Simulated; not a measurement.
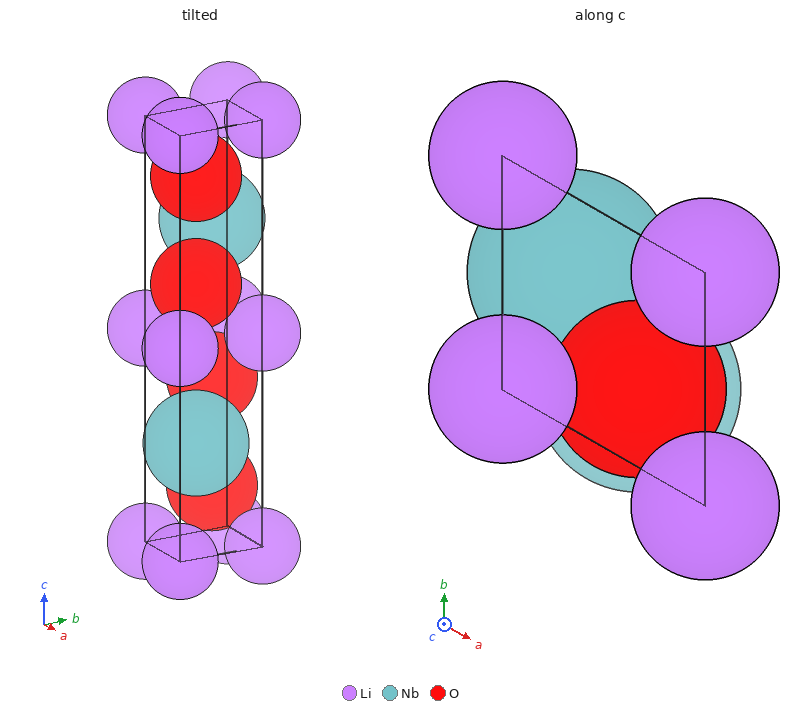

An orthographic space-filling view of the structure, slightly off an axis and along the c axis. One conventional unit cell is framed, with atoms on its boundary repeated.

LiNbO$_{2}$, space group P6_3/mmc (No. 194), a = 2.903 Å, b = 2.903 Å, c = 10.435 Å, α = 90.00°, β = 90.00°, γ = 120.00°. The model was built from a structure listed in the Materials Project. Earlier steps of the study, as a rule a relaxation of our own, may have changed the cell and positions, so they can lie some per cent off the listed ones. The program was used for an electronic-structure calculation on it.

This one geometry was computed with an electronic-structure code (DFT, plane waves, PAW) at five levels of theory: PBE0, r2SCAN, PBE, PBE with spin-orbit coupling and HSE06. It was relaxed beforehand with r2SCAN.

Question: Which level gives the highest pressure at this volume, and what does that say about its equilibrium volume?

Answer: Highest: PBE (3.9 GPa) and PBE with spin-orbit coupling (3.9 GPa), which points to the largest equilibrium volume. Lowest, with the smallest volume: PBE0 (-3.4 GPa) and HSE06 (-3.6 GPa). Levels within 0.5 GPa of each other can't be told apart.

Question: How does the band gap change with the level of theory?

Answer: PBE with spin-orbit coupling: a gap of 1.61 eV, direct; PBE: a gap of 1.66 eV, direct; r2SCAN: a gap of 1.84 eV, direct; HSE06: a gap of 2.41 eV, direct; PBE0: a gap of 3.11 eV, direct.

Question: Collect the results in a table.

Answer:
| level | cutoff (eV) | k-mesh of the run's cell | gap (eV) | pressure (GPa) |
| --- | --- | --- | --- | --- |
| PBE0 | 420 | 6×6×2 | 3.11 | -3.4 |
| r2SCAN | 500 | 12×12×4 | 1.84 | 0.0 |
| PBE | 420 | 12×12×4 | 1.66 | 3.9 |
| PBE with spin-orbit coupling | 420 | 12×12×4 | 1.61 | 3.9 |
| HSE06 | 420 | 6×6×2 | 2.41 | -3.6 |

Gaps are taken on the k-mesh, the band path or extra points of each run.

Timing: 5 timed runs behind this (inputs of 8 atoms) took 3.7 to 42 s of wall time each (median 20 s), on 4 threads of Arm Neoverse V1. For example: PBE band structure, 3.7 s; r2SCAN single point, 5.9 s; PBE0 single point, 40 s; HSE06 single point, 42 s. Launch command: `dft run input.yaml --threads 4 --pin off --max-ram 5529MiB --backend cpu --events-out ev --progress --plain --runs-dir out`. This isn't a like-for-like benchmark. The hosts were shared, so the times are rough. The program was a development build.
